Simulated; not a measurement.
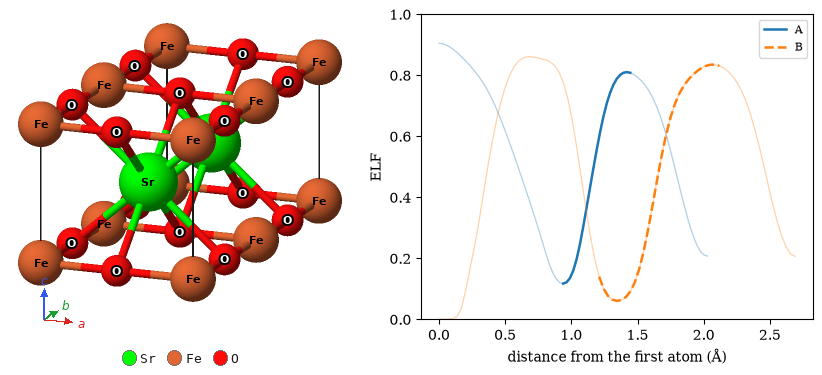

Figure. SrFeO2. ELF along straight lines between neighbouring atoms. Thin, pale parts lie inside the atomic spheres. The structure is drawn too.

Space group P4/mmm; computed pressure about −3 GPa in this cell; not the lowest SCF solution found, which lies 10 meV/atom lower; Hubbard U of 4 eV on Fe d only; site moments Fe: +3.5 μB (×2) in one cell of 8 atoms, with smaller moments on O (up to +0.11 μB) (parallel moments (a ferromagnetic arrangement) in this solution); spin-polarised.

The calculation used DFT, PAW plane waves, r2SCAN+U.

In a PAW calculation such maps are meaningful between the atoms, not at the nuclei.

```xyz
8
Lattice="4.0565 0.0000 0.0000 0.0000 8.1130 0.0000 0.0000 0.0000 3.5318" Properties=species:S:1:pos:R:3 pbc="T T T"
Sr    2.0282    2.0282    1.7659
Sr    2.0282    6.0847    1.7659
Fe    0.0000    0.0000    0.0000
Fe    0.0000    4.0565    0.0000
O     2.0282    0.0000    0.0000
O     2.0282    4.0565    0.0000
O     0.0000    2.0282    0.0000
O     0.0000    6.0847    0.0000
```

**Which curve belongs to which contact (Fe–O and Sr–O)? The first atom named is at distance zero.**

Curve A: Fe–O (2.03 Å): the ELF peaks at about 0.80 in the valence shell of O, 0.6 Å from its nucleus, and is about 0.15 at the midpoint (no localised pair shows between them). Curve B: Sr–O (2.69 Å): the ELF is about 0.05 at the midpoint (a closed-shell, largely ionic contact).

Timing: the run behind this (8 atoms in its input) took 55 s of wall time on one thread (processor not recorded). The program was a development build.
